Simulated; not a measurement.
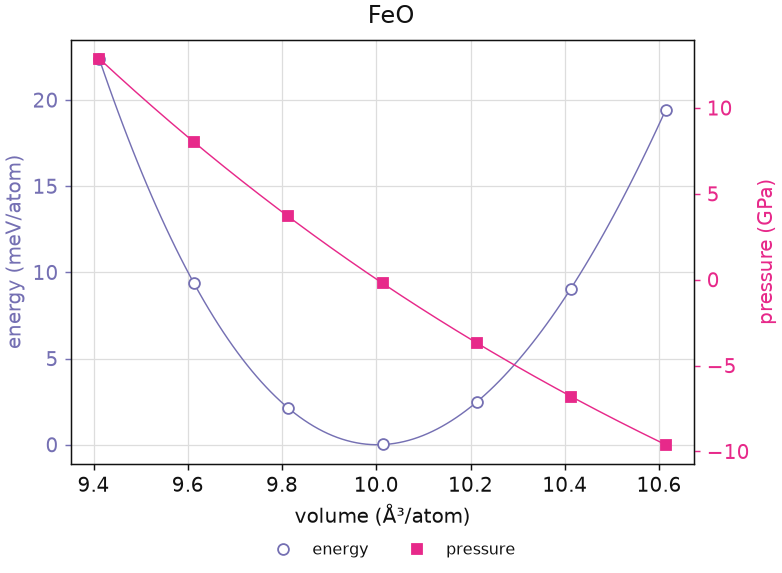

The figure shows the energy and pressure against volume for FeO, space group Fm-3m (No. 225).

Cell as given: a = 3.048 Å, b = 3.048 Å, c = 3.048 Å, α = 60.00°, β = 60.00°, γ = 60.00°; 2 atoms.

Method: plane-wave DFT, collinear spins; energies at scaled volumes of the given cell, shape and fractions fixed, counted from the fit's minimum, third-order Birch-Murnaghan fit. Level: PBE, collinear spin.

k mesh 11×11×11; occupations Fermi–Dirac; smearing width 0.05 eV; potentials built-in PAW; wave cutoff 420 eV; density cutoff 1680 eV.

The numbers behind the figure:

| volume (Å³/atom) | energy (meV/atom) | pressure (GPa) |
| --- | --- | --- |
| 9.41 | 22.39 | 12.86 |
| 9.61 | 9.38 | 8.02 |
| 9.81 | 2.14 | 3.68 |
| 10.01 | 0.05 | −0.21 |
| 10.21 | 2.47 | −3.69 |
| 10.41 | 9.05 | −6.81 |
| 10.61 | 19.42 | −9.61 |

Run time: the PBE equation of state behind this (2 atoms in its input) took 17 s (wall time) on 2 threads of Intel Xeon Platinum 8259CL (Skylake/Cascade Lake). The host was shared, so the time is rough. The program was a development build.
